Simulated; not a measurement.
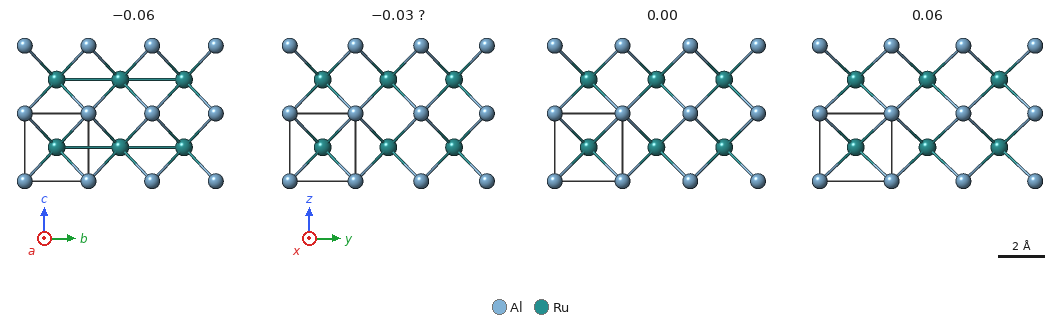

Energy scan for a crystal of AlRu (Pm-3m), in which the cell is strained along y alone, with the atoms kept at their fractional coordinates. x, y and z are the Cartesian axes of the input. Style: ball-and-stick. Shown: the cell of the calculation, repeated 2 × 3 × 2 with one cell outlined, along the a axis.

Computed with DFT PBE, scalar-relativistic, plane waves, PAW. Set-up: plane-wave cutoff 420 eV; k-point mesh 20 × 20 × 20; occupations gaussian; smearing width 0.15 eV; no spin polarisation. Energies (free energies at the smearing named) are counted from the relaxed crystal.

```csv
strain,E − E(ref) (meV/atom)
−0.0600,55.7
−0.0450,30.1
−0.0300,?
−0.0150,3.1
0.0000,0.0
0.0150,2.9
0.0300,11.2
0.0450,24.3
0.0525,32.6
0.0600,41.8
```

Question: Estimate the missing energy from the other rows, and compare with the calculation.

Answer: A straight line between the two neighbours gives 16.6 meV/atom. A cubic through the four nearest rows (−0.0600, −0.0450, −0.0150, 0.0000) gives, with Lagrange weights, (−0.1667)(55.7) + (0.6667)(30.1) + (0.6667)(3.1) + (−0.1667)(0.0) = 12.8 meV/atom. The calculation gives 12.9 meV/atom, so the cubic is 0.1 meV/atom too low and the straight line 3.7 meV/atom too high, as the curve bends upwards here.

The whole profile:

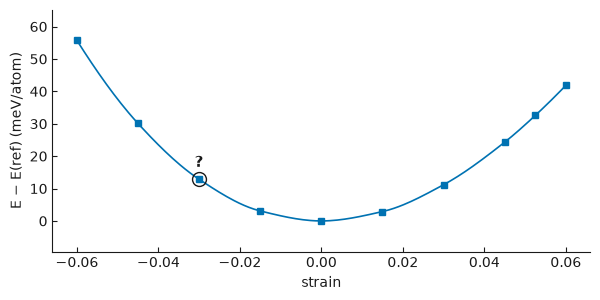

Timing: 10 of the runs behind this (PBE single point; inputs of 2 atoms) took 6.6 to 17 s of wall time each (median 12 s), on one thread of Arm Neoverse V2. Launch command: `dft run input.yaml --threads 1 --pin off --max-ram 2560MiB --backend cpu --events-out ev --progress --plain --runs-dir out`. The hosts were shared, and the program was a development build.
